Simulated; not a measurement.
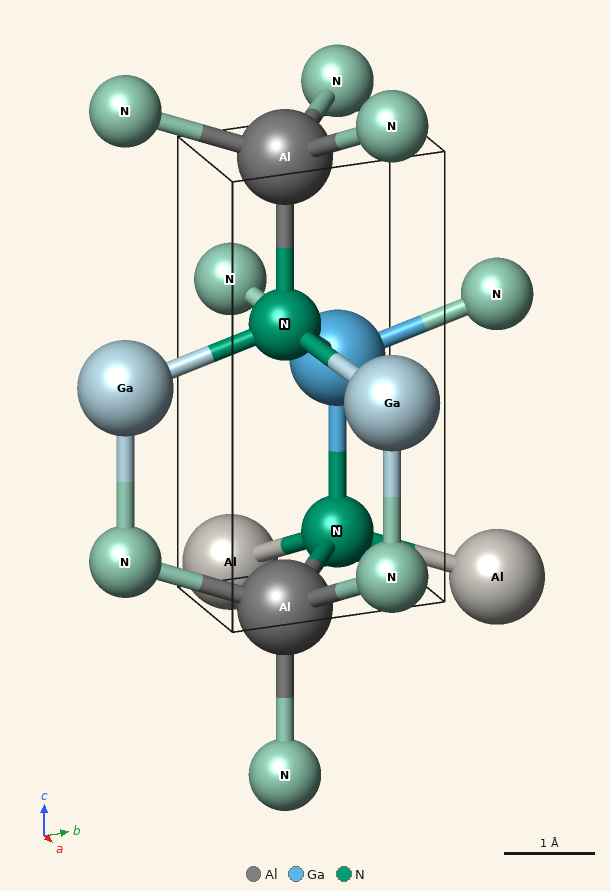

Structure drawing (ball-and-stick), viewed slightly off an axis. One conventional unit cell is framed, with atoms on its boundary repeated. Bonded atoms from the next cells complete the picture, in fainter colours.

Unit-cell dimensions: a = 3.143 Å, b = 3.143 Å, c = 5.093 Å, α = 90.00°, β = 90.00°, γ = 120.00°.

Pairs joined by sticks: Al–N up to 2.39 Å, Ga–N up to 2.45 Å (cut-off distances).

**What ratio of elements does the structure have?**

AlGaN$_{2}$. The cell holds 1 Al, 1 Ga, 2 N, counting shared atoms by their share.

**Determine the space group.**

P3m1 (No. 156), with Al on 1c, Ga on 1b, N on 1b and N on 1c.

**Describe the environment of the Ga atoms.**

Each Ga has four N in a tetrahedral arrangement at about 1.9 Å.

**What is the coordination of Al?**

Each Al has four N in a tetrahedral arrangement at about 1.9 Å.

**What is the topology of the bonding, in broad terms?**

The bonds build a three-dimensional framework.

The cell started as a structure listed in the Materials Project. What is shown is the relaxed result from DFT r2SCAN, scalar-relativistic, plane waves, PAW.

Cost: the r2SCAN cell relaxation behind this (4 atoms in its input) took 57 s of wall time on 2 threads of Intel Xeon 6975P-C (Granite Rapids), with a peak memory of 0.77 GiB. Command: `dft run input.yaml --threads 2 --pin off --max-ram 5120MiB --backend cpu --events-out ev --progress --plain --runs-dir out`. The host was shared, and the program was a development build.
